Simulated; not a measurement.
Input file:

```
crystal:
  lattice:
    - [3.4076151665, 0.0, 0.0]
    - [-1.7038075832, 2.9510813005, 0.0]
    - [0.0, 0.0, 3.4519467938]
  atoms:
    - { symbol: Hf, position: [0.0, 0.0, 0.0] }
    - { symbol: S, position: [0.6666666667, 0.3333333333, 0.5] }
hamiltonian:
  xc: lda
  pseudopotentials: { kind: paw }
kpoints:
  mp_grid: { grid: [9, 9, 8] }
scf:
  occupations: { method: fermi_dirac, width: 0.05 }
output:
  forces: true
  stress: true
  eigenvalues: true
  write_density: true
  write_potential: true
  elf: true
  volumetric_format: npy
```

Command:

```sh
dft run input.yaml --threads 2 --pin off --max-ram 5632MiB --backend cpu --events-out ev --progress --plain --runs-dir out
```

Below, planes, directions and counts refer to the conventional cell (a = 3.41 Å, b = 3.41 Å, c = 3.45 Å, α = 90.00°, β = 90.00°, γ = 120.00°).

Space group P-6m2; a cell that goes back to a database of computed crystals (as listed there, or changed since), not necessarily the ambient phase; computed pressure about −10 GPa in this cell.

The calculation used an electronic-structure code, Kohn-Sham DFT of a periodic cell, LDA, built-in PAW.

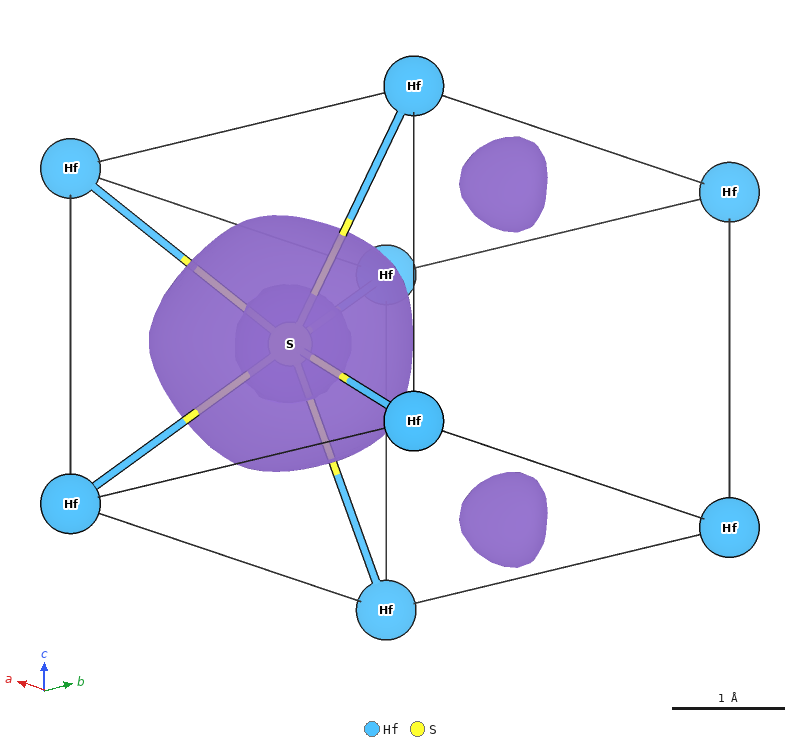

HfS. Isosurface of the ELF at 0.65 (purple), seen at an oblique angle. Core shells and regions of very low density are left out. Sticks mark near contacts.

Question: Where are the electrons localised?

Answer: At this value the surface marks out one region wrapped around S (its valence shell) and one pocket between the atoms, centred on no nucleus (multi-centre or interstitial), counted in one cell of 2 atoms. Any copies at cell faces, edges or corners count once. Along the contacts the grid gives the following. Hf–S (2.62 Å): the ELF peaks at about 0.85 in the valence shell of S, 0.8 Å from its nucleus, and is about 0.30 at the midpoint; no localised pair shows between them.

The LDA single point behind this (2 atoms in its input) took 5.3 s of wall time on 2 threads of Arm Neoverse V1, with a peak memory of 0.34 GiB. The host was shared, and the program was a development build.
